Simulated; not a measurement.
# CaB2 (P6/mmm): a series of runs

The runs below take CaB2 through relaxation of cell and atoms, with r2SCAN.

Everything below comes from runs of the program. Logs are shortened: lines on timing, memory, paths and dates and some standing lists are left out, and cuts for length are marked.

## Step 1: Starting point

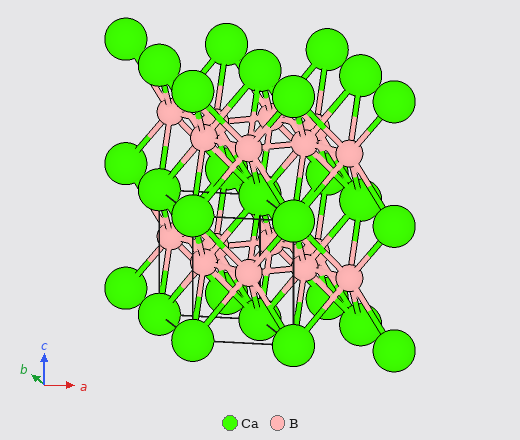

The structure, seen slightly off an axis (calcium green, boron pink).

The cell comes from a database or a generator and needn't be the stable form of this composition.

## Step 2: Relaxation of cell and atoms, r2SCAN

Input file input.yaml:

```yaml
crystal:
  lattice:
    - [3.2264302843, 0.0, 0.0]
    - [-1.6132151421, 2.7941705897, 0.0]
    - [0.0, 0.0, 4.067392]
  atoms:
    - { symbol: Ca, position: [0.0, 0.0, 0.0] }
    - { symbol: B, position: [0.6666666667, 0.3333333333, 0.5] }
    - { symbol: B, position: [0.3333333333, 0.6666666667, 0.5] }
hamiltonian:
  xc: r2scan
  pseudopotentials: { kind: paw }
kpoints:
  mp_grid: { grid: [9, 9, 7] }
scf:
  occupations: { method: fermi_dirac, width: 0.05 }
output:
  forces: true
  stress: true
  eigenvalues: true
relax:
  f_tol: 0.01
  max_steps: 40
  cell: { stress_tol: 0.05 }
```

Potentials or basis: built-in PAW.

Launch:

```console
$ dft run input.yaml --threads 2 --pin off --max-ram 5632MiB --backend cpu --events-out ev --progress --plain --runs-dir out
```

Standard output:

```text
Warning: RAYON_NUM_THREADS=2 ignored (pool sized by the plan → 2); use --threads N
Engine: dft, aarch64-unknown-linux-gnu
Pseudopotentials: kind: paw
Pseudopotential: Ca, paw, valence charge 10, recommended cutoff 500 eV (meta_gga), Ca.paw
Pseudopotential: B, paw, valence charge 3, recommended cutoff 500 eV (meta_gga), B.paw
Functional definition: r2SCAN
  parameter k0 = 0.174
  parameter k1 = 0.065
  parameter a1 = 4.9479
  exchange = r2scan_x(k0 = k0, k1 = k1, a1 = a1)
  correlation = r2scan_c
Crystal: 3 atoms, lattice volume = 36.668 Å³
Basis set: ecut = 500 eV, 921 PW (Γ), exchange–correlation on 96×96×120 points (64 copies of the dense FFT grid, shifted against one another)
Bands: 12, of which v1, the nominal top of the filled ones, is band 8 counted from 1 (7 counted from 0)
Symmetry: 24 space group operations
Space group: P6/mmm (ITA 191), of the structure as read, at distance tolerance 3.3e-5 Å
k-points: 48 of 567
Non-local potential: Ca, projectors of the file, l = 0: 3, l = 1: 2, l = 2: 2
Non-local potential: B, projectors of the file, l = 0: 2, l = 1: 2, l = 2: 1
PAW form: soft (Blöchl's): semilocal exchange-correlation on the pseudo side does not see the compensation charge
PAW frozen core: Ca, regenerated for the run's functional (the file was generated under x = pbe(κ = 0.804, μ = 0.2195149727645171), c = pbe(β = 0.06672455060314922))
PAW frozen core: B, regenerated for the run's functional (the file was generated under x = pbe(κ = 0.804, μ = 0.2195149727645171), c = pbe(β = 0.06672455060314922))
PAW one-centre angular grid: Ca, 302 points (default); XC on 160 Gauss nodes
PAW one-centre angular grid: B, 302 points (default); XC on 160 Gauss nodes
Initial density: superposition of atomic densities (neutral atoms: chi_scale 0, normalization atom), corrected by the library's trained network
Initial wavefunctions: pseudopotential atomic-orbital guess
Functional: x = r2scan, c = r2scan; τ floored in thin density (d = 2e-4 eV/Å³)
SCF iter   1: F=—  HF=-2135.318072 eV  |F-HF|=—  |Δ(HF+E_count)|=         —  Δρ=8.08e-3  dr2=5.29e-2  dr2_τ=1.78e-1  ethr=1.77e-3  ⟨swp⟩=6.5  Hψ=4169  notcnv=0
preconditioner: auto → none  [metal: Δε(μ)=0.048 eV  Ē_g=16.185 eV  σ=0.050 eV  W_gap=0.23  n_scr=8 (ndim 8)  ℏωp=22.9 eV  f_vac=0.000  D(μ)=1.01/eV (n_scr^D=2)  sad-step TF]
SCF iter   2: F=—  HF=-2135.409823 eV  |F-HF|=—  |Δ(HF+E_count)|=   9.18e-2  Δρ=5.03e-3  dr2=1.97e-2  dr2_τ=1.84e-4  ethr=3.31e-4  ⟨swp⟩=2.0  Hψ=1344  notcnv=0
SCF iter   3: F=—  HF=-2135.406419 eV  |F-HF|=—  |Δ(HF+E_count)|=   3.40e-3  Δρ=5.72e-4  dr2=9.75e-5  dr2_τ=2.15e-5  ethr=1.23e-4  ⟨swp⟩=2.5  Hψ=1010  notcnv=0
SCF iter   4: F=—  HF=-2135.406558 eV  |F-HF|=—  |Δ(HF+E_count)|=   1.38e-4  Δρ=2.34e-4  dr2=1.76e-5  dr2_τ=2.81e-6  ethr=6.09e-7  ⟨swp⟩=2.0  Hψ=945  notcnv=0
SCF iter   5: F=—  HF=-2135.406558 eV  |F-HF|=—  |Δ(HF+E_count)|=   1.22e-7  Δρ=5.72e-5  dr2=8.41e-7  dr2_τ=5.29e-8  ethr=1.10e-7  ⟨swp⟩=2.6  Hψ=890  notcnv=0
SCF iter   6: F=—  HF=-2135.406558 eV  |F-HF|=—  |Δ(HF+E_count)|=   2.01e-7  Δρ=2.58e-5  dr2=1.45e-7  dr2_τ=6.68e-9  ethr=6.25e-10  ⟨swp⟩=5.6  Hψ=2835  notcnv=0
SCF iter   7: F=-2135.406558 eV  HF=-2135.406558 eV  |F-HF|=4.87e-10  |Δ(HF+E_count)|=   8.64e-8  Δρ=2.45e-6  dr2=1.95e-9  dr2_τ=1.49e-10  ethr=6.25e-10  ⟨swp⟩=4.8  Hψ=2316  notcnv=0
SCF 1 converged in 7 iterations: F = -2135.406558 eV  dr2 = 1.95e-9
relax step   1: F+E_penalty+E_count = -2135.40655806 eV  Δ(F+E_penalty+E_count) = +0.000e0 eV  max|allowed force component| = 7.401e-17 eV/Å  Δτ_max = 0.0000 Å  P = -0.359 GPa  Ω = 36.668 Å³  (7 SCF iters, dr2 threshold 1.00e-7 eV, accepted)
Crystal: 3 atoms, lattice volume = 36.616 Å³
Initial density: handed on by an earlier stage of this run
Initial wavefunctions: those handed on with the density
iter 1 solved again at ethr=4.27e-7 eV; its pass at ethr=3.10e-3 eV (dr2=6.83e-5 eV) is discarded
SCF iter   1: F=—  HF=-2135.406718 eV  |F-HF|=—  |Δ(HF+E_count)|=         —  Δρ=3.48e-4  dr2=7.01e-5  dr2_τ=8.82e-5  ethr=4.27e-7  ⟨swp⟩=2.0  Hψ=4160  notcnv=0
preconditioner: auto → none  [metal: Δε(μ)=0.049 eV  Ē_g=16.153 eV  σ=0.050 eV  W_gap=0.24  n_scr=8 (ndim 8)  ℏωp=23.0 eV  f_vac=0.000  D(μ)=0.83/eV (n_scr^D=2)]
SCF iter   2: F=—  HF=-2135.406805 eV  |F-HF|=—  |Δ(HF+E_count)|=   8.75e-5  Δρ=1.21e-4  dr2=7.60e-6  dr2_τ=9.48e-7  ethr=4.27e-7  ⟨swp⟩=2.0  Hψ=903  notcnv=0
SCF iter   3: F=—  HF=-2135.406804 eV  |F-HF|=—  |Δ(HF+E_count)|=   1.64e-6  Δρ=6.62e-5  dr2=8.30e-7  dr2_τ=6.77e-8  ethr=4.75e-8  ⟨swp⟩=2.6  Hψ=834  notcnv=0
SCF iter   4: F=-2135.406804 eV  HF=-2135.406804 eV  |F-HF|=2.17e-8  |Δ(HF+E_count)|=   2.54e-7  Δρ=1.15e-5  dr2=1.89e-8  dr2_τ=3.93e-9  ethr=1.87e-9  ⟨swp⟩=5.2  Hψ=2762  notcnv=0
SCF 2 converged in 4 iterations: F = -2135.406804 eV  dr2 = 1.89e-8
relax step   2: F+E_penalty+E_count = -2135.40680410 eV  Δ(F+E_penalty+E_count) = -2.460e-4 eV  max|allowed force component| = 2.961e-16 eV/Å  Δτ_max = 0.0000 Å  P = -0.168 GPa  Ω = 36.616 Å³  energy of the carried Pulay correction = +7.788e-6 eV  (4 SCF iters, dr2 threshold 3.00e-7 eV, accepted)
Crystal: 3 atoms, lattice volume = 36.561 Å³
iter 1 solved again at ethr=4.09e-8 eV; its pass at ethr=3.10e-3 eV (dr2=6.55e-6 eV) is discarded
SCF iter   1: F=—  HF=-2135.406817 eV  |F-HF|=—  |Δ(HF+E_count)|=         —  Δρ=9.92e-5  dr2=5.97e-6  dr2_τ=2.33e-5  ethr=4.09e-8  ⟨swp⟩=2.1  Hψ=4088  notcnv=0
preconditioner: auto → none  [metal: Δε(μ)=0.048 eV  Ē_g=16.157 eV  σ=0.050 eV  W_gap=0.24  n_scr=8 (ndim 8)  ℏωp=23.0 eV  f_vac=0.000  D(μ)=0.83/eV (n_scr^D=2)]
SCF iter   2: F=—  HF=-2135.406851 eV  |F-HF|=—  |Δ(HF+E_count)|=   3.46e-5  Δρ=3.45e-5  dr2=5.43e-7  dr2_τ=7.23e-8  ethr=3.73e-8  ⟨swp⟩=2.0  Hψ=956  notcnv=0
SCF iter   3: F=-2135.406851 eV  HF=-2135.406851 eV  |F-HF|=4.27e-9  |Δ(HF+E_count)|=   6.73e-8  Δρ=1.76e-5  dr2=1.03e-7  dr2_τ=8.30e-9  ethr=1.53e-9  ⟨swp⟩=5.2  Hψ=2694  notcnv=0
SCF 3 converged in 3 iterations: F = -2135.406851 eV  dr2 = 1.03e-7
relax step   3: F+E_penalty+E_count = -2135.40685110 eV  Δ(F+E_penalty+E_count) = -4.700e-5 eV  max|allowed force component| = 1.357e-16 eV/Å  Δτ_max = 0.0000 Å  P = +0.016 GPa  Ω = 36.561 Å³  energy of the carried Pulay correction = +1.486e-5 eV  (3 SCF iters, dr2 threshold 2.45e-7 eV, accepted)
Initial wavefunctions: pseudopotential atomic-orbital guess (no wavefunctions were taken with the density)
iter 1 solved again at ethr=3.20e-6 eV; its pass at ethr=3.10e-3 eV (dr2=5.12e-4 eV) is discarded
SCF iter   1: F=—  HF=-2135.406835 eV  |F-HF|=—  |Δ(HF+E_count)|=         —  Δρ=1.91e-5  dr2=1.12e-7  dr2_τ=1.12e-8  ethr=3.20e-6  ⟨swp⟩=2.4  Hψ=5461  notcnv=0
eigensolver tolerance schedule: the retry pair's looser diagonalisation over-reported the residual by 4578.76 of it (diagonalisation noise at an unbounded share of the residual, at the tolerance the schedule requests for it); recorded, not acted on — ethr = c·dr2/N_el stays at c = 1.0e-1
preconditioner: auto → none  [metal: Δε(μ)=0.048 eV  Ē_g=16.156 eV  σ=0.050 eV  W_gap=0.23  n_scr=8 (ndim 8)  ℏωp=23.0 eV  f_vac=0.000  D(μ)=0.83/eV (n_scr^D=2)]
SCF iter   2: F=—  HF=-2135.406836 eV  |F-HF|=—  |Δ(HF+E_count)|=   7.94e-7  Δρ=8.33e-6  dr2=1.69e-8  dr2_τ=1.74e-9  ethr=6.99e-10  ⟨swp⟩=2.5  Hψ=991  notcnv=0
SCF iter   3: F=—  HF=-2135.406836 eV  |F-HF|=—  |Δ(HF+E_count)|=   8.58e-9  Δρ=3.34e-6  dr2=5.17e-9  dr2_τ=5.92e-10  ethr=1.06e-10  ⟨swp⟩=2.1  Hψ=846  notcnv=0
SCF iter   4: F=—  HF=-2135.406836 eV  |F-HF|=—  |Δ(HF+E_count)|=  3.32e-10  Δρ=6.90e-7  dr2=5.95e-11  dr2_τ=6.63e-11  ethr=3.23e-11  ⟨swp⟩=2.0  Hψ=714  notcnv=0
SCF iter   5: F=-2135.406836 eV  HF=-2135.406836 eV  |F-HF|=4.55e-12  |Δ(HF+E_count)|=  6.68e-11  Δρ=2.06e-7  dr2=4.73e-12  dr2_τ=1.34e-12  ethr=1.00e-12  ⟨swp⟩=5.5  Hψ=2399  notcnv=0
SCF 4 converged in 5 iterations: F = -2135.406836 eV  dr2 = 4.73e-12
relax step   4: F+E_penalty+E_count = -2135.40683616 eV  Δ(F+E_penalty+E_count) = +1.494e-5 eV  max|allowed force component| = 1.850e-16 eV/Å  Δτ_max = 0.0000 Å  P = +0.016 GPa  Ω = 36.561 Å³  stress off target by 2.31e-2 GPa  SCF on the basis re-selected at this cell (its energy is not comparable with the rows above)  (5 SCF iters)
basis re-selected at this cell: Δ(F+E_penalty+E_count) = +1.494e-5 eV, ΔP = -0.000 GPa vs the last step (what re-selecting the basis moved, of the pressure what is left beyond the Pulay correction that the steps carried, after the strain that the cell walked since its last selection, with what the two solves' SCF thresholds leave and, on support functions, any second-order correction that the steps lacked; it is no measure of the basis error at this ecutwfc). This SCF's stress stands 2.31e-2 GPa from its target on what of the cell is left free (relax.cell.stress_tol is 5.00e-2 GPa) and its largest allowed force component is 1.85e-16 eV/Å (relax.f_tol is 1.00e-2 eV/Å): within both
SCF converged after 5 iterations
Free energy (F): -2135.406836 eV
Harris-Foulkes:  -2135.406836 eV  (|F-HF|=4.55e-12)
Internal energy: -2135.400153 eV  (E = F + TS)
E sigma→0 (E₀):  -2135.403495 eV
Entropy (-TS):   -0.006683 eV (-2.228 meV/atom)
Fermi energy:    9.413787 eV
--- Per-component energies (eV) ---
  E_band       = -96.120299
  E_kinetic    = 373.630921
  E_local      = -655.919278  (includes V_loc(G=0)·N_el)
  E_nonlocal   = 86.140618
  E_hartree    = 213.664984
  E_xc         = -199.304529
  E_vxc        = -275.540745  (∫ρ·V_xc dr)
  E_paw        = -1023.904587  (= ΣΔE_a)
  E_vpaw       = -66.943090  (= ΣTr[D̂ρ^β])
  E_aug_tail   = -0.000007  (compensation charges beyond the density's cutoff)
  E_vtau       = 15.181313  (kinetic-family band-sum trace: ∫τ·v_τ [+ j·A + Jᵃ·Aᵃ] dr)
  E_ewald      = -929.450727
  E_core_change = -0.257549  (= ΣΔE_core)
  E_smearing   = -0.006683  (= −TS)
  E_closure    = 0.000000  (closes the sum)
  Σ components = -2135.406836   (vs F -2135.406836, Δ=0.00e0)
--- Forces (eV/Å), atoms counted from 1 ---
  atom   1  Ca    -0.00000000     0.00000000     0.00000000
  atom   2  B      0.00000000     0.00000000     0.00000000
  atom   3  B      0.00000000    -0.00000000    -0.00000000
  max |Σ_I F_I| component: 7.40e-17 eV/Å
--- Stress (GPa, compression-positive) ---
        0.012322      -0.000000       0.000000
       -0.000000       0.012322       0.000000
        0.000000       0.000000       0.023083
  P = ⅓ Tr σ = 0.0159 GPa (0.159 kbar)
--- Band table (eV; the first three rows and the last of 48) ---
  k-point 0: bands = ["-32.1312", "-12.2381", "-12.0557", "-12.0557", "-1.7631", "7.3808", "9.8103", "9.8103", "10.1142", "15.1637", "15.1637", "16.0567"]
  k-point 1: bands = ["-32.1304", "-12.2679", "-12.0546", "-12.0546", "-1.5995", "6.6348", "9.9000", "9.9000", "10.8948", "14.9109", "14.9109", "15.2284"]
  k-point 2: bands = ["-32.1284", "-12.3336", "-12.0522", "-12.0522", "-1.1939", "5.4570", "10.1282", "10.1282", "12.1593", "14.3467", "14.3467", "14.4389"]
  k-point 47: bands = ["-32.0022", "-12.5642", "-12.5642", "-12.1298", "2.7183", "2.7183", "5.7254", "9.0634", "9.0634", "15.7504", "16.1370", "16.1370"]
--- Relaxed structure (3 steps of the walk, 3 accepted, 1 SCFs on fresh bases) ---
  F+E_penalty+E_count = -2135.40683616 eV   max|allowed force component| = 1.850e-16 eV/Å   (the final SCF, on the basis selected at the relaxed cell)
  cell:  # Å, volume = 36.5609 Å³
    - [3.2203052229485594, -2.8812730707053568e-11, -1.558659009141685e-34]
    - [-1.610152611449327, 2.7888661310275684, -3.005411336523088e-35]
    - [-1.5719359480239197e-34, -1.5719359480239197e-34, 4.070911050742715]
  atoms:
    - { symbol: Ca, position: [-2.0213463864492187e-35, 7.658523671505867e-36, 3.755773267330206e-36] }
    - { symbol: B, position: [0.6666666666666666, 0.3333333333333333, 0.5000000000000001] }
    - { symbol: B, position: [0.3333333333333333, 0.6666666666666667, 0.5000000000000001] }
```

Wall time 7.7 s (2 threads of Arm Neoverse V1, shared host); peak memory 0.39 GiB.

What came out:

```yaml
Free_energy: -2135.4068 eV
Relaxed_volume: 12.19 Å³/atom
Relaxed_cell: a = 3.220 Å, b = 3.220 Å, c = 4.071 Å, α = 90.00°, β = 90.00°, γ = 120.00°
Space_group_after_relaxing_to_0.05_Å: P6/mmm (No. 191)
Energy_gained_by_relaxing: 0.1 meV/atom
Ionic_steps: 4
Pressure_after_relaxing: 0.0 GPa
Band_gap_on_the_k_mesh: none (metal or under the smearing width)
```

The path:
| step | energy change (eV) | largest force (eV/Å) | volume (Å³) |
| --- | --- | --- | --- |
| 1 | 0.0000 | 0.0000 | 36.67 |
| 2 | -0.0002 | 0.0000 | 36.62 |
| 3 | -0.0003 | 0.0000 | 36.56 |
| 4 | -0.0003 | 0.0000 | 36.56 |

Final structure:
```
Ca B
1.0
     3.22031    0.00000    0.00000
    -1.61015    2.78887    0.00000
     0.00000    0.00000    4.07091
Ca B
1 2
Direct
  0.00000 0.00000 0.00000
  0.66667 0.33333 0.50000
  0.33333 0.66667 0.50000
```

Levels at points of the mesh, in eV from the Fermi level:
```tsv
k point	band 5	band 6	band 7	band 8	band 9	band 10	band 11	band 12
(0.00, 0.00, 0.00)	-11.18	-2.03	0.40	0.40	0.70	5.75	5.75	6.64
```

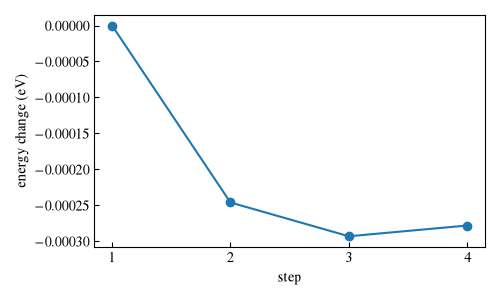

Energy along the run.

Caveat: the plane-wave basis is chosen anew once the cell has moved, so the energies of steps on either side of that aren't comparable; the PAW data sets come from PBE, with cores solved anew for the run's functional, which leaves a small shift of forces and pressure.

## Step 3: Relaxation of cell and atoms, r2SCAN, target pressure 2 GPa, at which the enthalpy is minimised

input.yaml: that of step 2 with these lines changed.

```diff
@@ -20,2 +20,6 @@
   eigenvalues: true
+  write_density: true
+  write_potential: true
+  elf: true
+  volumetric_format: npy
 relax:
@@ -23,2 +27,2 @@
   max_steps: 40
-  cell: { stress_tol: 0.05 }
+  cell: { stress_tol: 0.05, p_target: 2.0 }
```

Potentials or basis: built-in PAW.

Launch:

```console
$ dft run input.yaml --threads 2 --pin off --max-ram 5632MiB --backend cpu --events-out ev --progress --plain --runs-dir out
```

It took 10 s on 2 threads of Arm Neoverse V1, shared host; peak memory 0.39 GiB.

Results (log left out):

* Free energy: -2135.4035 eV
* Relaxed volume: 12.00 Å³/atom
* Relaxed cell: a = 3.204 Å, b = 3.204 Å, c = 4.049 Å, α = 90.00°, β = 90.00°, γ = 120.00°
* Space group after relaxing (to 0.05 Å): P6/mmm (No. 191)
* Energy change on relaxing (the enthalpy is what falls): +1.0 meV/atom
* Ionic steps: 5
* Pressure after relaxing: 2.0 GPa
* Band gap on the k mesh: none (metal or under the smearing width)

The path:
```csv
step,energy change (eV),largest force (eV/Å),volume (Å³)
1,0.0000,0.0000,36.67
2,0.0088,0.0000,35.76
3,0.0043,0.0000,35.94
4,0.0030,0.0000,36.01
5,0.0031,0.0000,36.01
```

Final structure:
```xyz
3
Lattice="3.2044 0.0000 0.0000 -1.6022 2.7751 0.0000 0.0000 0.0000 4.0494" Properties=species:S:1:pos:R:3 pbc="T T T"
Ca    0.0000    0.0000    0.0000
B     1.6022    0.9250    2.0247
B     0.0000    1.8501    2.0247
```

Levels at points of the mesh, in eV from the Fermi level:
```tsv
k point	band 4	band 5	band 6	band 7	band 8	band 9	band 10	band 11	band 12
(0.00, 0.00, 0.00)	-21.41	-11.24	-2.03	0.40	0.40	0.72	5.81	5.81	6.71
```

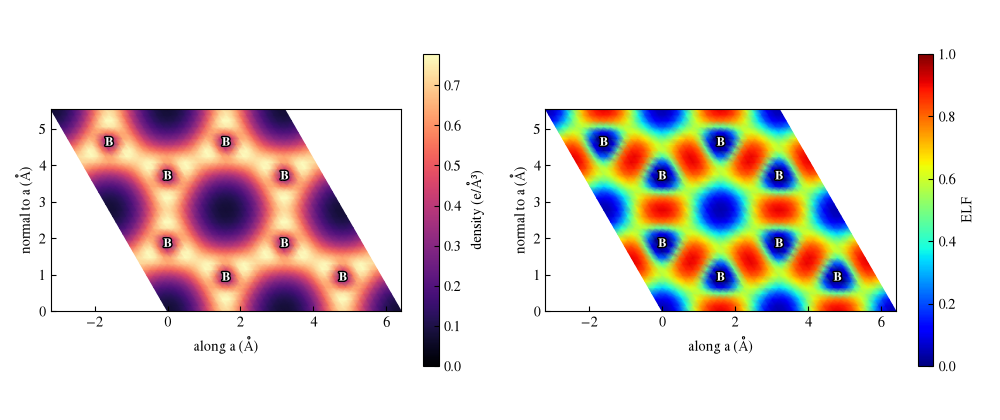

Density (left) and ELF (right) in the ab plane at z = 0.500 (fractional), which holds B. Only atoms in the plane are labelled. Both are smooth PAW fields of the valence electrons: close to the nuclei they are not physical.

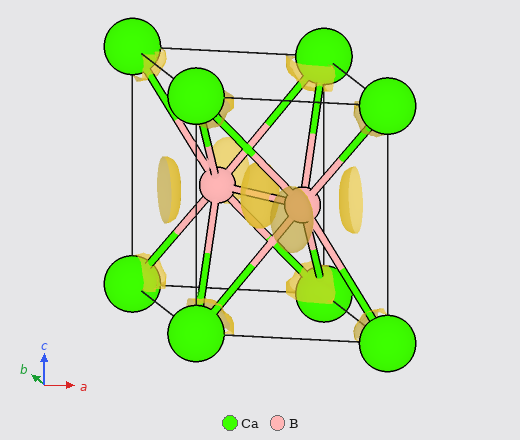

Surface of ELF = 0.85, just under the lower of the main maxima, in one cell; it is cut at the cell's faces.

The highest ELF values outside the cores: 0.91 on the B–B line, 0.9 Å from B.

Caveat: the plane-wave basis is chosen anew once the cell has moved, so the energies of steps on either side of that aren't comparable; the PAW data sets come from PBE, with cores solved anew for the run's functional, which leaves a small shift of forces and pressure.

[end of part 1 of 2]
